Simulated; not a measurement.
**Nudged elastic band of Ti₈Al₂₄F (part 1 of 4)**

- system: Ti₈Al₂₄F (slab, 33 atoms in the cell)
- method: DFT PBE, scalar-relativistic, plane waves, PAW, no spin polarisation

The structure derives from an entry of the Crystallography Open Database. The input holds or restrains some coordinates. It belongs to a series of runs on one base structure; here: climbing-image band for a hop of F. Figures and captions count atoms from 1; the log counts them from 0 in places.

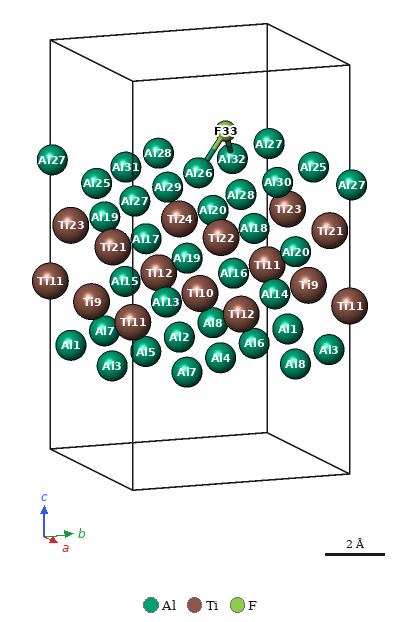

**Figure 1.** The structure as given in the input (ball-and-stick view of the cell of the calculation, with the vacuum cut short, seen slightly off an axis; atoms are numbered from 1 in the order of the input). An atom can appear more than once, as a periodic image.

Key numbers:

- outcome: converged under the restraints of the input
- highest image above the start: 0.214 eV
- highest image above the end: 0.214 eV
- electrons treated: 175
- hardware: 4 threads of Intel Xeon (Granite Rapids), 32 GiB of memory available, shared host
- wall time: 16 min (CPU time 64 min)
- peak memory: 7.6 GiB

Notes:

The cell holds an odd number of electrons but the run has no spin polarisation. The order of the saddle point was not checked.

Input:
```yaml
crystal:
  lattice:
    - [7.8665414453, 0.0, 0.0]
    - [0.0, 8.0154941106, 0.0]
    - [0.0, 0.0, 25.0747359992]
  atoms:
    - { symbol: Al, position: [0.25, 0.0, 0.3389866198] }
    - { symbol: Al, position: [0.25, 0.5, 0.3389866198] }
    - { symbol: Al, position: [0.75, 0.0, 0.3389866198] }
    - { symbol: Al, position: [0.75, 0.5, 0.3389866198] }
    - { symbol: Al, position: [0.5, 0.25, 0.3389866198] }
    - { symbol: Al, position: [0.5, 0.75, 0.3389866198] }
    - { symbol: Al, position: [0.0, 0.25, 0.3389866198] }
    - { symbol: Al, position: [0.0, 0.75, 0.3389866198] }
    - { symbol: Ti, position: [0.5, 0.0, 0.4145827906] }
    - { symbol: Ti, position: [0.5, 0.5, 0.4145827906] }
    - { symbol: Ti, position: [0.0, 0.0, 0.4145827906] }
    - { symbol: Ti, position: [0.0, 0.5, 0.4145827906] }
    - { symbol: Al, position: [0.75, 0.25, 0.4227658128] }
    - { symbol: Al, position: [0.75, 0.75, 0.4227658128] }
    - { symbol: Al, position: [0.25, 0.25, 0.4227658128] }
    - { symbol: Al, position: [0.25, 0.75, 0.4227658128] }
    - { symbol: Al, position: [0.5001529102, 0.2515959311, 0.4969390385] }
    - { symbol: Al, position: [0.4995338583, 0.749771751, 0.4999407181] }
    - { symbol: Al, position: [-0.0001774359, 0.2510797957, 0.4986304728] }
    - { symbol: Al, position: [-0.0004399299, 0.7507916481, 0.4962941524] }
    - { symbol: Ti, position: [0.7534590242, 0.0020397642, 0.5058008076] }
    - { symbol: Ti, position: [0.7477346834, 0.5029660792, 0.507205654] }
    - { symbol: Ti, position: [0.2505217654, -0.0009745255, 0.5070831822] }
    - { symbol: Ti, position: [0.2491594148, 0.5008510935, 0.5044068368] }
    - { symbol: Al, position: [0.5034594595, 0.0221747399, 0.5799480884] }
    - { symbol: Al, position: [0.4943446424, 0.4959552877, 0.5834712792] }
    - { symbol: Al, position: [0.0025167433, 0.0081075064, 0.5842621749] }
    - { symbol: Al, position: [0.0012213353, 0.4980956544, 0.5822695643] }
    - { symbol: Al, position: [0.7545105193, 0.2543896613, 0.5838743544] }
    - { symbol: Al, position: [0.7720587089, 0.7544124124, 0.5801172635] }
    - { symbol: Al, position: [0.2485695914, 0.2535681904, 0.5826861356] }
    - { symbol: Al, position: [0.2420615368, 0.747358966, 0.5829208948] }
    - { symbol: F, position: [0.4010904214, 0.6549317241, 0.6328046307] }
basis:
  ecutwfc: 420
kpoints:
  mp_grid: { grid: [4, 4, 1] }
hamiltonian:
  xc: pbe
scf:
  occupations: { method: gaussian, width: 0.1 }
output:
  forces: true
efield:
  axis: 3
  dipole_correction: true
  ramp_width: 0.04
neb:
  images: 5
  f_tol: 0.05
  max_iterations: 50
  order_check: false
  constraints: [{ sites: [0, 1, 2, 3, 4, 5, 6, 7, 8, 9, 10, 11, 12, 13, 14, 15] }]
  final_atoms:
    - { symbol: Al, position: [0.25, 0.0, 0.3389866198] }
    - { symbol: Al, position: [0.25, 0.5, 0.3389866198] }
    - { symbol: Al, position: [0.75, 0.0, 0.3389866198] }
    - { symbol: Al, position: [0.75, 0.5, 0.3389866198] }
    - { symbol: Al, position: [0.5, 0.25, 0.3389866198] }
    - { symbol: Al, position: [0.5, 0.75, 0.3389866198] }
    - { symbol: Al, position: [0.0, 0.25, 0.3389866198] }
    - { symbol: Al, position: [0.0, 0.75, 0.3389866198] }
    - { symbol: Ti, position: [0.5, 0.0, 0.4145827906] }
    - { symbol: Ti, position: [0.5, 0.5, 0.4145827906] }
    - { symbol: Ti, position: [0.0, 0.0, 0.4145827906] }
    - { symbol: Ti, position: [0.0, 0.5, 0.4145827906] }
    - { symbol: Al, position: [0.75, 0.25, 0.4227658128] }
    - { symbol: Al, position: [0.75, 0.75, 0.4227658128] }
    - { symbol: Al, position: [0.25, 0.25, 0.4227658128] }
    - { symbol: Al, position: [0.25, 0.75, 0.4227658128] }
    - { symbol: Al, position: [0.499842874, 0.2510931221, 0.4986197134] }
    - { symbol: Al, position: [0.4995418847, 0.7508408036, 0.4963212473] }
    - { symbol: Al, position: [0.0001386872, 0.2515073413, 0.4969166578] }
    - { symbol: Al, position: [-0.0005233284, 0.7498221825, 0.4999576133] }
    - { symbol: Ti, position: [0.7505128015, -0.0010643397, 0.5070921343] }
    - { symbol: Ti, position: [0.7491778592, 0.5009726688, 0.5044533168] }
    - { symbol: Ti, position: [0.2535058606, 0.0019904898, 0.505796266] }
    - { symbol: Ti, position: [0.2477264956, 0.5030129237, 0.5072295885] }
    - { symbol: Al, position: [0.5025119237, 0.0079857931, 0.5842984739] }
    - { symbol: Al, position: [0.5012905852, 0.4981356746, 0.5822658579] }
    - { symbol: Al, position: [0.0034795454, 0.0222713993, 0.5799410014] }
    - { symbol: Al, position: [-0.0055531568, 0.4956465027, 0.5834154526] }
    - { symbol: Al, position: [0.7484526982, 0.253588191, 0.5826999109] }
    - { symbol: Al, position: [0.7421490339, 0.7474436006, 0.5829517901] }
    - { symbol: Al, position: [0.2547372719, 0.2543435435, 0.5838940806] }
    - { symbol: Al, position: [0.2719831178, 0.7544689194, 0.5801423957] }
    - { symbol: F, position: [0.9007347539, 0.6552998366, 0.632741127] }
```

Launch command:
```bash
dft run input.yaml --threads 4 --pin off --max-ram 10240MiB --backend cpu --events-out ev --progress --plain --runs-dir out
```

The program's output:
```
Warning: neb: disabling space-group detection — the band's intermediate images generally break the endpoint symmetry, so no spatial operation reduces the k-mesh or symmetrises the density, except that a semilocal band can use its path's symmetry ahead of convergence; time reversal is kept, so that k and −k are solved as one point where they differ and the mesh holds both, and exact exchange and, on two spinor components, a DFT+U term hold to it where the run has them: on two components no moment then forms, and a state that bears one, which a typed moment (crystal.atoms[].spin; refused beside efield: under a hybrid functional) reaches, can lie lower, under hf by electronvolts; crystal.symmetry.detect: false (a key that needs symmetry detection or time reversal refuses this as the deck is read) with time_reversal: false beside it drops time reversal too
Engine: dft, x86_64-unknown-linux-gnu
Pseudopotentials: kind: paw
Pseudopotential: Al, paw, valence charge 3, recommended cutoff 420 eV (normal), Al.paw
Pseudopotential: Ti, paw, valence charge 12, recommended cutoff 420 eV (normal), Ti.paw
Pseudopotential: F, paw, valence charge 7, recommended cutoff 420 eV (normal), F.paw
Functional definition: PBE
  parameter kappa = 0.804
  parameter beta = 0.06672455060314922
  exchange = pbe_x(kappa = kappa, mu = beta*pi^2/3)
  correlation = pbe_c(beta = beta)
NEB image 0
Crystal: 33 atoms, lattice volume = 1581.068 Å³
Basis set: ecut = 420 eV, 30887 PW (Γ), exchange–correlation on 108×108×360 points (8 copies of the dense FFT grid, shifted against one another)
Bands: 121, of which v1, the nominal top of the filled ones, is band 88 counted from 1 (87 counted from 0)
Symmetry: 1 space group operations
k-points: 10 of 16 (time reversal used)
Non-local potential: Al, projectors of the file, l = 0: 2, l = 1: 2, l = 2: 1
Non-local potential: Ti, projectors of the file, l = 0: 3, l = 1: 2, l = 2: 3, l = 3: 1
Non-local potential: F, projectors of the file, l = 0: 2, l = 1: 2, l = 2: 1
PAW form: soft (Blöchl's): semilocal exchange-correlation on the pseudo side does not see the compensation charge
PAW one-centre angular grid: Al, 110 points (default); XC on 64 Gauss nodes
PAW one-centre angular grid: Ti, 590 points (default); XC on 64 Gauss nodes
PAW one-centre angular grid: F, 110 points (default); XC on 64 Gauss nodes
Initial density: superposition of atomic densities (neutral atoms: chi_scale 0, normalization atom), corrected by the library's trained network
Initial wavefunctions: pseudopotential atomic-orbital guess
Functional: x = pbe(κ = 0.804, μ = 0.2195149727645171), c = pbe(β = 0.06672455060314922)
SCF iter   1: F=—  HF=-33707.569445 eV  |F-HF|=—  |Δ(HF+E_count)|=         —  Δρ=2.39e-3  dr2=3.57e-1  ethr=1.77e-3  p=-0.049 e·Å  D=-5.58e-3 V/Å  ΔV_dip=0.14 eV  dr2_dipole=1.15e-1  V_vac-E_F(+/−)=4.38/4.24 eV  ⟨swp⟩=9.0  Hψ=6350  notcnv=0
efield: sawtooth ramp at fractional position 0.9659 (set: `efield.ramp_position`, or a place that a band, a saddle search or an elastic batch's reference lends), width 0.0400; the density the first Hamiltonian is built on has a dipole p = -0.049 e·Å; the dipole correction subtracts the counter field D = -5.58e-3 V/Å, which shifts the + side's vacuum level by +0.14 eV against the − side's; the planar-averaged density in the ramp window peaks in size at 6.5e-6 e/Å³
preconditioner: auto → LDOS  [metal: Δε(μ)=0.026 eV  Ē_g=4.861 eV  σ=0.100 eV  W_gap=0.15  n_scr=194 (ndim 8)  ℏωp=9.7 eV  f_vac=0.572  D(μ)=12.42/eV (n_scr^D=48)  β→1.0]
SCF iter   2: F=—  HF=-33707.571085 eV  |F-HF|=—  |Δ(HF+E_count)|=   1.64e-3  Δρ=1.19e-3  dr2=1.07e-1  ethr=2.04e-4  p=0.055 e·Å  D=6.27e-3 V/Å  ΔV_dip=-0.16 eV  dr2_dipole=3.39e-2  V_vac-E_F(+/−)=4.19/4.35 eV  ⟨swp⟩=2.0  Hψ=2002  notcnv=0  defer=235
SCF iter   3: F=—  HF=-33707.561359 eV  |F-HF|=—  |Δ(HF+E_count)|=   9.73e-3  Δρ=3.92e-4  dr2=6.63e-3  ethr=6.14e-5  p=0.016 e·Å  D=1.88e-3 V/Å  ΔV_dip=-0.05 eV  dr2_dipole=1.49e-3  V_vac-E_F(+/−)=4.28/4.33 eV  ⟨swp⟩=2.0  Hψ=1547  notcnv=0  defer=235
SCF iter   4: F=—  HF=-33707.560834 eV  |F-HF|=—  |Δ(HF+E_count)|=   5.25e-4  Δρ=1.23e-4  dr2=4.04e-4  ethr=3.79e-6  p=0.026 e·Å  D=3.02e-3 V/Å  ΔV_dip=-0.08 eV  dr2_dipole=1.49e-5  V_vac-E_F(+/−)=4.25/4.33 eV  ⟨swp⟩=3.0  Hψ=1579  notcnv=0  defer=235
SCF iter   5: F=—  HF=-33707.560851 eV  |F-HF|=—  |Δ(HF+E_count)|=   1.70e-5  Δρ=4.30e-5  dr2=3.47e-5  ethr=2.31e-7  p=0.026 e·Å  D=2.92e-3 V/Å  ΔV_dip=-0.07 eV  dr2_dipole=2.11e-7  V_vac-E_F(+/−)=4.26/4.33 eV  ⟨swp⟩=2.9  Hψ=1560  notcnv=0  defer=235
SCF iter   6: F=—  HF=-33707.561642 eV  |F-HF|=—  |Δ(HF+E_count)|=   7.91e-4  Δρ=1.41e-5  dr2=2.73e-6  ethr=1.98e-8  p=0.026 e·Å  D=2.94e-3 V/Å  ΔV_dip=-0.07 eV  dr2_dipole=2.04e-8  V_vac-E_F(+/−)=4.26/4.33 eV  ⟨swp⟩=3.0  Hψ=1824  notcnv=0  defer=48
SCF iter   7: F=—  HF=-33707.561644 eV  |F-HF|=—  |Δ(HF+E_count)|=   1.83e-6  Δρ=4.03e-6  dr2=2.75e-7  ethr=1.56e-9  p=0.026 e·Å  D=2.93e-3 V/Å  ΔV_dip=-0.07 eV  dr2_dipole=1.49e-9  V_vac-E_F(+/−)=4.26/4.33 eV  ⟨swp⟩=2.6  Hψ=1556  notcnv=0  defer=48
SCF iter   8: F=-33707.561645 eV  HF=-33707.561645 eV  |F-HF|=7.49e-8  |Δ(HF+E_count)|=   2.30e-7  Δρ=1.23e-6  dr2=3.30e-8  ethr=5.71e-11  p=0.026 e·Å  D=2.93e-3 V/Å  ΔV_dip=-0.07 eV  dr2_dipole=6.15e-9  V_vac-E_F(+/−)=4.26/4.33 eV  ⟨swp⟩=5.0  Hψ=4098  notcnv=0
SCF 1 converged in 8 iterations: F = -33707.561645 eV  dr2 = 3.30e-8
  greatest PAW one-centre occupation: 0.999 electrons in one spin orbital (limit 2), on the Ti atom at site 20 (counted from 0), in its partial waves of l = 0
NSCF: frozen V_eff on 10 k-points
NEB image 6
SCF iter   1: F=—  HF=-33707.569547 eV  |F-HF|=—  |Δ(HF+E_count)|=         —  Δρ=2.38e-3  dr2=3.58e-1  ethr=1.77e-3  p=-0.049 e·Å  D=-5.57e-3 V/Å  ΔV_dip=0.14 eV  dr2_dipole=1.16e-1  V_vac-E_F(+/−)=4.38/4.24 eV  ⟨swp⟩=9.2  Hψ=6328  notcnv=0
efield: sawtooth ramp at fractional position 0.9659 (set: `efield.ramp_position`, or a place that a band, a saddle search or an elastic batch's reference lends), width 0.0400; the density the first Hamiltonian is built on has a dipole p = -0.049 e·Å; the dipole correction subtracts the counter field D = -5.57e-3 V/Å, which shifts the + side's vacuum level by +0.14 eV against the − side's; the planar-averaged density in the ramp window peaks in size at 6.5e-6 e/Å³
preconditioner: auto → LDOS  [metal: Δε(μ)=0.026 eV  Ē_g=4.861 eV  σ=0.100 eV  W_gap=0.14  n_scr=194 (ndim 8)  ℏωp=9.7 eV  f_vac=0.572  D(μ)=12.42/eV (n_scr^D=48)  β→1.0]
SCF iter   2: F=—  HF=-33707.571020 eV  |F-HF|=—  |Δ(HF+E_count)|=   1.47e-3  Δρ=1.19e-3  dr2=1.08e-1  ethr=2.05e-4  p=0.055 e·Å  D=6.28e-3 V/Å  ΔV_dip=-0.16 eV  dr2_dipole=3.40e-2  V_vac-E_F(+/−)=4.19/4.35 eV  ⟨swp⟩=2.0  Hψ=1997  notcnv=0  defer=235
SCF iter   3: F=—  HF=-33707.561297 eV  |F-HF|=—  |Δ(HF+E_count)|=   9.72e-3  Δρ=3.91e-4  dr2=6.63e-3  ethr=6.15e-5  p=0.017 e·Å  D=1.90e-3 V/Å  ΔV_dip=-0.05 eV  dr2_dipole=1.50e-3  V_vac-E_F(+/−)=4.28/4.33 eV  ⟨swp⟩=2.0  Hψ=1544  notcnv=0  defer=235
SCF iter   4: F=—  HF=-33707.560784 eV  |F-HF|=—  |Δ(HF+E_count)|=   5.13e-4  Δρ=1.24e-4  dr2=4.14e-4  ethr=3.79e-6  p=0.027 e·Å  D=3.04e-3 V/Å  ΔV_dip=-0.08 eV  dr2_dipole=1.54e-5  V_vac-E_F(+/−)=4.25/4.33 eV  ⟨swp⟩=3.0  Hψ=1579  notcnv=0  defer=235
SCF iter   5: F=—  HF=-33707.560791 eV  |F-HF|=—  |Δ(HF+E_count)|=   7.58e-6  Δρ=4.25e-5  dr2=3.45e-5  ethr=2.36e-7  p=0.026 e·Å  D=2.94e-3 V/Å  ΔV_dip=-0.07 eV  dr2_dipole=1.86e-7  V_vac-E_F(+/−)=4.26/4.33 eV  ⟨swp⟩=2.8  Hψ=1559  notcnv=0  defer=235
SCF iter   6: F=—  HF=-33707.561593 eV  |F-HF|=—  |Δ(HF+E_count)|=   8.02e-4  Δρ=1.43e-5  dr2=2.81e-6  ethr=1.97e-8  p=0.026 e·Å  D=2.96e-3 V/Å  ΔV_dip=-0.07 eV  dr2_dipole=2.71e-8  V_vac-E_F(+/−)=4.26/4.33 eV  ⟨swp⟩=2.9  Hψ=1823  notcnv=0  defer=38
SCF iter   7: F=—  HF=-33707.561595 eV  |F-HF|=—  |Δ(HF+E_count)|=   1.84e-6  Δρ=4.04e-6  dr2=2.78e-7  ethr=1.61e-9  p=0.026 e·Å  D=2.95e-3 V/Å  ΔV_dip=-0.07 eV  dr2_dipole=1.41e-9  V_vac-E_F(+/−)=4.26/4.33 eV  ⟨swp⟩=2.5  Hψ=1554  notcnv=0  defer=38
SCF iter   8: F=-33707.561595 eV  HF=-33707.561595 eV  |F-HF|=7.32e-8  |Δ(HF+E_count)|=   2.32e-7  Δρ=1.24e-6  dr2=3.31e-8  ethr=5.71e-11  p=0.026 e·Å  D=2.94e-3 V/Å  ΔV_dip=-0.07 eV  dr2_dipole=6.20e-9  V_vac-E_F(+/−)=4.26/4.33 eV  ⟨swp⟩=5.0  Hψ=4096  notcnv=0
SCF 2 converged in 8 iterations: F = -33707.561595 eV  dr2 = 3.31e-8
[... from here on the iterations of each SCF are left out, up to the last one ...]
NSCF: frozen V_eff on 10 k-points
NEB end point (image 0): max|allowed force component| = 1.226e-2 eV/Å (the criterion of neb.relax_end_points is 1.000e-2)
NEB end point (image 6): max|allowed force component| = 1.698e-2 eV/Å (the criterion of neb.relax_end_points is 1.000e-2)
NEB image 1
efield: sawtooth ramp at fractional position 0.9659 (set: `efield.ramp_position`, or a place that a band, a saddle search or an elastic batch's reference lends), width 0.0400; the density the first Hamiltonian is built on has a dipole p = -0.039 e·Å; the dipole correction subtracts the counter field D = -4.43e-3 V/Å, which shifts the + side's vacuum level by +0.11 eV against the − side's; the planar-averaged density in the ramp window peaks in size at 6.7e-6 e/Å³
preconditioner: auto → LDOS  [metal: Δε(μ)=0.028 eV  Ē_g=4.834 eV  σ=0.100 eV  W_gap=0.16  n_scr=194 (ndim 8)  ℏωp=9.7 eV  f_vac=0.572  D(μ)=12.33/eV (n_scr^D=48)  β→1.0]
SCF 3 converged in 8 iterations: F = -33707.329090 eV  dr2 = 3.64e-8
NEB image 2
efield: sawtooth ramp at fractional position 0.9659 (set: `efield.ramp_position`, or a place that a band, a saddle search or an elastic batch's reference lends), width 0.0400; the density the first Hamiltonian is built on has a dipole p = -0.047 e·Å; the dipole correction subtracts the counter field D = -5.35e-3 V/Å, which shifts the + side's vacuum level by +0.13 eV against the − side's; the planar-averaged density in the ramp window peaks in size at 6.8e-6 e/Å³
preconditioner: auto → LDOS  [metal: Δε(μ)=0.024 eV  Ē_g=4.831 eV  σ=0.100 eV  W_gap=0.13  n_scr=194 (ndim 8)  ℏωp=9.7 eV  f_vac=0.572  D(μ)=12.54/eV (n_scr^D=48)  β→1.0]
SCF 4 converged in 8 iterations: F = -33707.342413 eV  dr2 = 2.98e-8
NEB image 3
efield: sawtooth ramp at fractional position 0.9659 (set: `efield.ramp_position`, or a place that a band, a saddle search or an elastic batch's reference lends), width 0.0400; the density the first Hamiltonian is built on has a dipole p = -0.056 e·Å; the dipole correction subtracts the counter field D = -6.42e-3 V/Å, which shifts the + side's vacuum level by +0.16 eV against the − side's; the planar-averaged density in the ramp window peaks in size at 6.8e-6 e/Å³
preconditioner: auto → LDOS  [metal: Δε(μ)=0.018 eV  Ē_g=4.843 eV  σ=0.100 eV  W_gap=0.10  n_scr=194 (ndim 8)  ℏωp=9.7 eV  f_vac=0.572  D(μ)=13.89/eV (n_scr^D=58)  β→1.0]
SCF 5 converged in 8 iterations: F = -33707.195023 eV  dr2 = 2.52e-8
NEB image 4
efield: sawtooth ramp at fractional position 0.9659 (set: `efield.ramp_position`, or a place that a band, a saddle search or an elastic batch's reference lends), width 0.0400; the density the first Hamiltonian is built on has a dipole p = -0.052 e·Å; the dipole correction subtracts the counter field D = -5.95e-3 V/Å, which shifts the + side's vacuum level by +0.15 eV against the − side's; the planar-averaged density in the ramp window peaks in size at 6.8e-6 e/Å³
preconditioner: auto → LDOS  [metal: Δε(μ)=0.011 eV  Ē_g=4.851 eV  σ=0.100 eV  W_gap=0.06  n_scr=194 (ndim 8)  ℏωp=9.7 eV  f_vac=0.572  D(μ)=14.19/eV (n_scr^D=62)  β→1.0]
SCF 6 converged in 8 iterations: F = -33706.043860 eV  dr2 = 2.86e-8
NEB image 5
efield: sawtooth ramp at fractional position 0.9659 (set: `efield.ramp_position`, or a place that a band, a saddle search or an elastic batch's reference lends), width 0.0400; the density the first Hamiltonian is built on has a dipole p = -0.052 e·Å; the dipole correction subtracts the counter field D = -5.99e-3 V/Å, which shifts the + side's vacuum level by +0.15 eV against the − side's; the planar-averaged density in the ramp window peaks in size at 6.7e-6 e/Å³
preconditioner: auto → LDOS  [metal: Δε(μ)=0.020 eV  Ē_g=4.863 eV  σ=0.100 eV  W_gap=0.11  n_scr=194 (ndim 8)  ℏωp=9.7 eV  f_vac=0.572  D(μ)=13.25/eV (n_scr^D=56)  β→1.0]
SCF 7 converged in 8 iterations: F = -33706.763440 eV  dr2 = 2.91e-8
NEB iter   1: max|band force component| = 8.432e0 eV/Å  barrier→ = 1.5178 eV  barrier← = 1.5177 eV  Δτ_max = 0.2000 Å  (56 SCF iters)
NEB image 1
Initial density: handed on by an earlier stage of this run
Initial wavefunctions: those handed on with the density
efield: sawtooth ramp at fractional position 0.9659 (set: `efield.ramp_position`, or a place that a band, a saddle search or an elastic batch's reference lends), width 0.0400; the density the first Hamiltonian is built on has a dipole p = 0.004 e·Å; the dipole correction subtracts the counter field D = 4.71e-4 V/Å, which shifts the + side's vacuum level by -0.01 eV against the − side's; the planar-averaged density in the ramp window peaks in size at 1.2e-6 e/Å³
preconditioner: auto → LDOS  [metal: Δε(μ)=0.023 eV  Ē_g=4.805 eV  σ=0.100 eV  W_gap=0.13  n_scr=194 (ndim 8)  ℏωp=9.7 eV  f_vac=0.570  D(μ)=13.01/eV (n_scr^D=48)  β→1.0]
SCF 8 converged in 7 iterations: F = -33707.355271 eV  dr2 = 7.18e-8
NEB image 2
efield: sawtooth ramp at fractional position 0.9659 (set: `efield.ramp_position`, or a place that a band, a saddle search or an elastic batch's reference lends), width 0.0400; the density the first Hamiltonian is built on has a dipole p = -0.001 e·Å; the dipole correction subtracts the counter field D = -1.60e-4 V/Å, which shifts the + side's vacuum level by +0.00 eV against the − side's; the planar-averaged density in the ramp window peaks in size at 9.6e-7 e/Å³
preconditioner: auto → LDOS  [metal: Δε(μ)=0.019 eV  Ē_g=4.817 eV  σ=0.100 eV  W_gap=0.11  n_scr=194 (ndim 8)  ℏωp=9.7 eV  f_vac=0.571  D(μ)=13.00/eV (n_scr^D=48)  β→1.0]
SCF 9 converged in 8 iterations: F = -33707.470675 eV  dr2 = 7.54e-9
```
